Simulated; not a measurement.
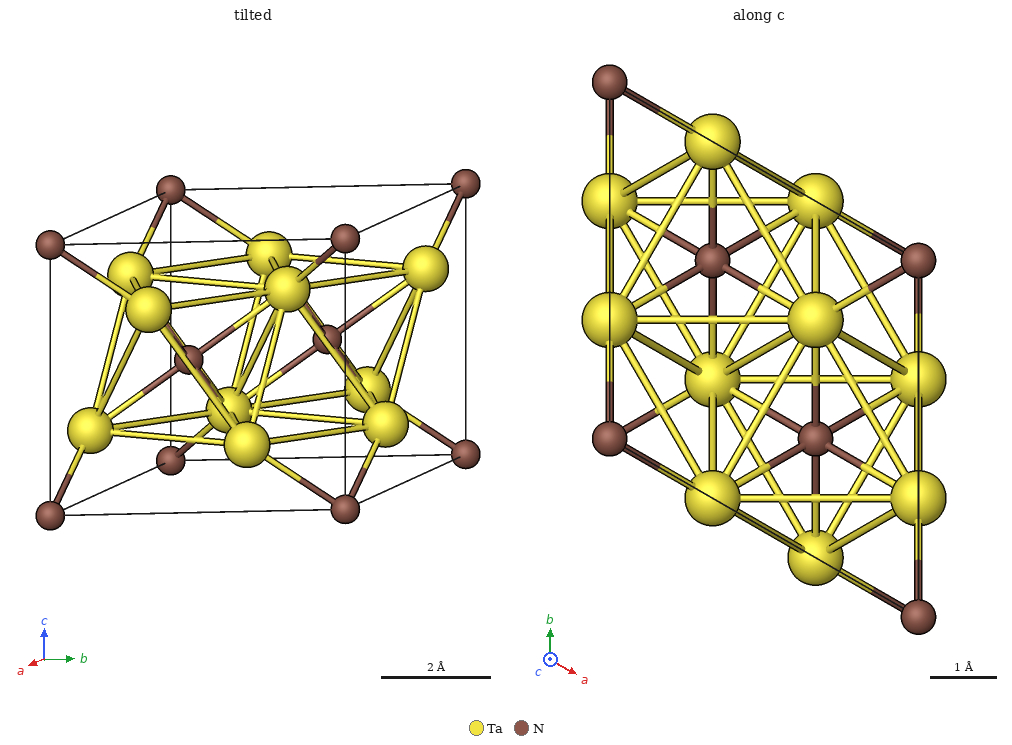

View slightly off an axis and along the c axis, drawn as a ball-and-stick model. The lines enclose the conventional unit cell; boundary atoms appear with their images.

Summary of the structure:

It has the composition Ta$_{2}$N. The space group is P-31m (No. 162); the lattice is primitive hexagonal. The cell has 9 atoms, namely 6 Ta, 3 N. The numbers of neighbours within bonding distance are Ta 15 and N 6.

Source of the structure: a structure listed in the Materials Project. The cell was then strained or its atoms displaced on purpose. The program was used for an electronic-structure calculation on it.

At this level of theory the run's own cell isn't at rest (stretched, at -22 GPa), so its distances can differ from those at equilibrium, the more so the softer the solid.

Time and hardware: the r2SCAN single point behind this (9 atoms in its input) took 67 s of wall time on 2 threads of Arm Neoverse V1, with a peak memory of 1.2 GiB. The host was shared with other jobs. The program was a development build.
